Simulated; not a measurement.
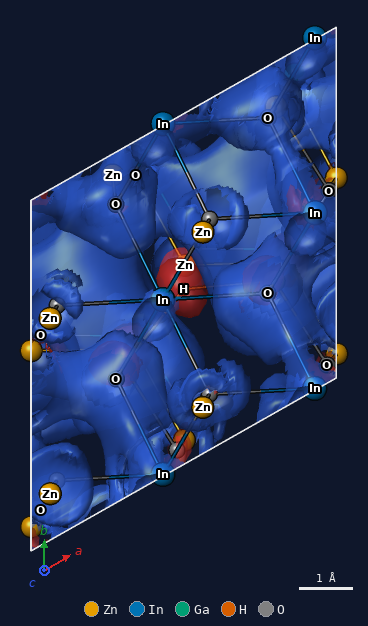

H on an oxygen site in Zn3InGaO6 (44-site supercell, charge −1 at the neutral defect's positions). Change of density from the neutral defect, for each electron added, positive where density is gained: blue surfaces at +0.003 and red ones at −0.003 1/Å³, in the supercell (defect at the centre) seen along the c axis (the regions close to the nuclei are left out). Cores are masked to 0.8 Å (Zn), 0.9 Å (In), 0.8 Å (Ga), 0.4 Å (H) and 0.6 Å (O).

Host space group R3m; k mesh 2×2×1, Gaussian smearing of 0.05 eV; spin-polarised; the charge is compensated by a uniform background, with no correction for the cell's size. The host cell comes from a database of computed structures, not from a measurement. Periodic copies of the defect are only 6.7 Å apart, so its states may overlap. The defect started at one place with small seeded moments; other sites and spin states weren't tried.

The calculation used DFT PBE, scalar-relativistic, plane waves, PAW.

Core electrons are frozen (PAW), so the fields are smoothed inside the atomic spheres.

Does the defect hold the charge?

The map is the change of the whole density, so it holds the host's screening as well as the carrier: about 15 % of it stands above the even share that like atoms far from the site hold, and about 15 % lies on the four atoms within 2.1 Å of the site, out of 44. The largest shares are on two Zn atoms 1.9 Å from the site (15 % together).
Shares are sums over atomic cells sized by the Bader volumes.
Neither charge state keeps a moment in this calculation; in the one with an odd electron count both spins share partly filled bands, which isn't shown to be the ground state.
The charged cell has no gap at its Fermi level and the moment changes by less than the charge: the charge is exchanged largely with partly filled bands or levels, so in this small cell it isn't a clean charge state of the defect, whatever the isolated defect does.
The neutral cell has no gap at its Fermi level: its highest electrons sit in a partly filled band, so moments needn't be whole; PBE's narrow gaps, its spreading of carriers and the small cell can add to this.

Run times: 4.2 min (charged defect), 17 s (perfect supercell) and 4.5 min (neutral defect), on 4 threads of Arm Neoverse N1, on a shared host.
